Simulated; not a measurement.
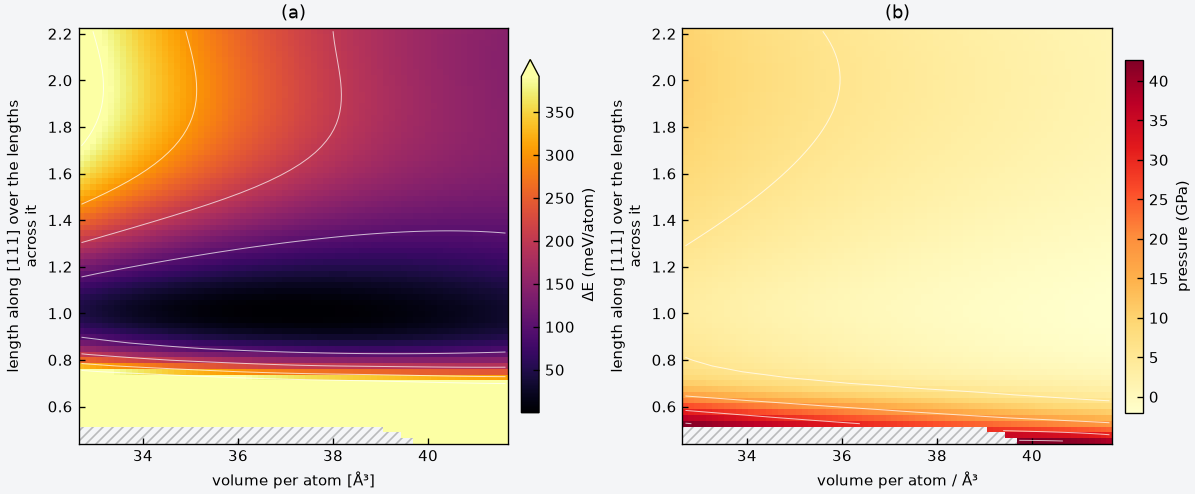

BaHg (Pm-3m, No. 221; 2 atoms in the cell). 
- The energy is mapped over volume and the cell's shape.
- Coordinates scanned: (1) volume per atom; (2) length along [111] over the lengths across it, relative to the cubic cell.
- Nothing is relaxed (symmetry fixes all fractional coordinates).
- Grid: 7 × 9 points. At 5 points there is no value (left out of the scan, as a rule where atoms come close).
- Points are written as (first, second).
- Energies are in meV/atom, from the lowest grid point.
- All numbers below come from an electronic-structure code, DFT PBE, scalar-relativistic, plane waves, PAW. Settings: cutoff 420 eV, k-mesh 12×12×12, methfessel-paxton smearing 0.05 eV, no spin polarisation.

Panel (a) is the energy and panel (b) the computed pressure on the same grid.

Drawn: a smooth colour map with a few white contour lines, one colour for all values above the top of the scale, hatched blanks where no value was computed. Between grid points the surface is interpolated.

**How does the pressure vary over the map, and what is it at the lowest grid point?**

Leaving out the highest fifth of the energies, it runs from −2.0 GPa at (41.63 Å³, 1.000) to 10.1 GPa at (32.71 Å³, 2.211). At the lowest grid point, (37.17 Å³, 1.000), it is 0.0 GPa. The pressure is minus the slope of the energy with volume, so it vanishes at the true minimum, which need not be a grid point.

```csv
"second ↓, first →",32.71,34.20,35.68,37.17,38.66,40.14,41.63
2.211,10.1,7.8,5.9,4.4,3.2,2.2,1.2
1.813,10.1,7.8,6.0,4.5,3.3,2.2,1.3
1.487,7.9,5.9,4.3,2.9,1.9,1.0,0.2
1.219,5.3,3.5,2.1,1.0,0.0,−0.7,−1.3
1.000,3.9,2.2,1.0,0.0,−0.8,−1.5,−2.0
0.820,5.8,4.0,2.6,1.4,0.4,−0.3,−0.9
0.672,13.9,11.1,8.8,6.9,5.4,4.1,3.1
0.551,37.0,31.7,27.0,23.1,19.7,16.8,14.3
0.452,–,–,–,–,–,42.7,38.3
```

Cost: the run behind this (2 atoms in its input) took 13 min of wall time on one thread of Arm Neoverse V2. The command was `dft run input.yaml --threads 1 --pin off --max-ram 2048MiB --backend cpu --events-out ev --progress --plain --runs-dir out`. The host was shared, and the program was a development build.
